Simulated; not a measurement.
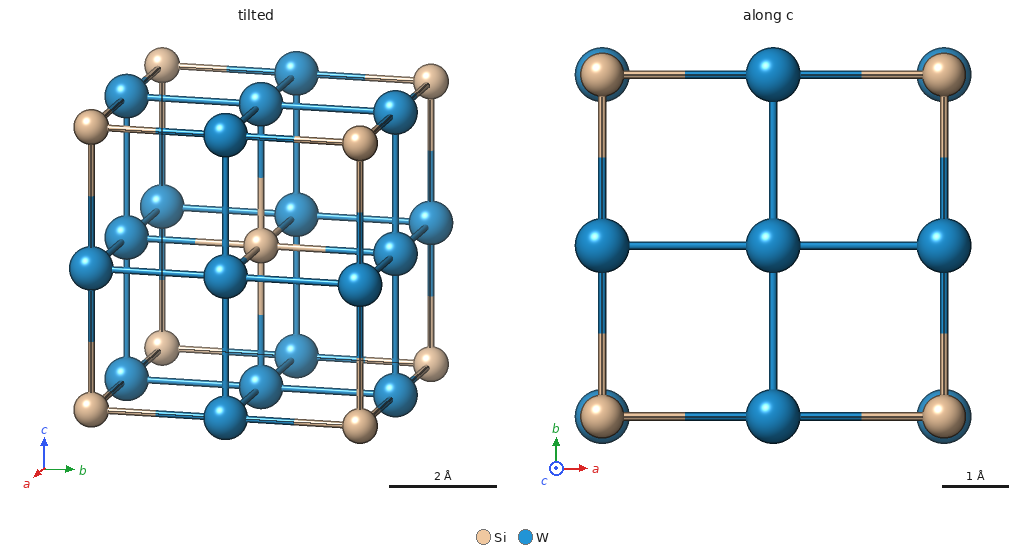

The crystal in a ball-and-stick representation, seen slightly off an axis and along the c axis. Thin lines show the conventional unit cell, with boundary atoms drawn in all their periodic places.

SiW₃, space group I4/mmm (No. 139), a = 5.21 Å, b = 5.21 Å, c = 5.44 Å, α = 90.00°, β = 90.00°, γ = 90.00°.

The numbers come from DFT PBE, scalar-relativistic, plane waves, PAW, using a kinetic-energy cutoff of 420 eV, k-points about 0.12 Å⁻¹ apart, Gaussian smearing of 0.15 eV, no spin polarisation.

> How large a gap does the method give, if there is one?

No gap: in this calculation bands cross the Fermi level.

> Under what pressure is the structure?

The computed pressure is -6.9 GPa (stretched: it would shrink). The stress isn't hydrostatic: its largest component is 14.1 GPa in size.

Origin of the cell: a structure listed in the Materials Project. The cell was then strained or its atoms displaced on purpose. It was run through an electronic-structure code as a DFT input.

At this level of theory the run's own cell isn't at rest (stretched, at -7 GPa), so its distances can differ from those at equilibrium, the more so the softer the solid.

Cost: the PBE single point behind this (4 atoms in its input) took 19 s (wall time) on one thread of Intel Xeon Platinum 8259CL (Skylake/Cascade Lake), with a peak memory of 0.66 GiB. The command was `dft run input.yaml --threads 1 --pin off --max-ram 2560MiB --backend cpu --events-out ev --progress --plain --runs-dir out`. The host was shared, and the program was a development build.
